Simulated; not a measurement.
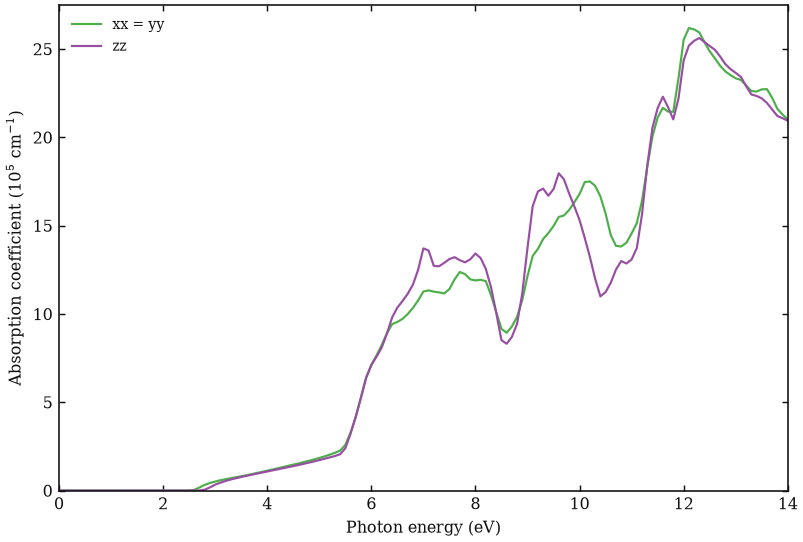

Optical absorption coefficient from interband transitions, 12×12×8 mesh, 0.1 eV broadening.

Calculation on AlGaN2, space group P-4m2 (No. 115), 4 atoms in the cell.

Method: DFT PBE, scalar-relativistic, plane waves, PAW, no spin polarisation, 8×8×6 k mesh, 420 eV cutoff.

Question: Where does absorption set in?

Answer: The smallest direct gap is 2.65 eV; the absorption coefficient reaches a twentieth of its peak at about 4.3 eV, so absorption builds up slowly above the gap.

Question: Where are the main peaks of the absorption coefficient?

Answer: The most prominent peaks of the absorption coefficient (xx = yy) lie at 7.7 eV (12), 10.2 eV (18) and 12.1 eV (26), heights in 10⁵ cm⁻¹. For zz they lie at 7.0 eV (14), 9.6 eV (18) and 12.3 eV (26).

Question: Does it absorb visible light at this level?

Answer: It absorbs visible light at this level: direct transitions start within the visible range (semilocal gaps are too small, so the true onset lies higher).

Independent particles: no excitons or local fields.

Run time: the PBE single point behind this (4 atoms in its input) took 43 s (wall time) on one thread of Intel Xeon Platinum 8375C (Ice Lake), with a peak memory of 1 GiB. The host was shared, and the program was a development build.
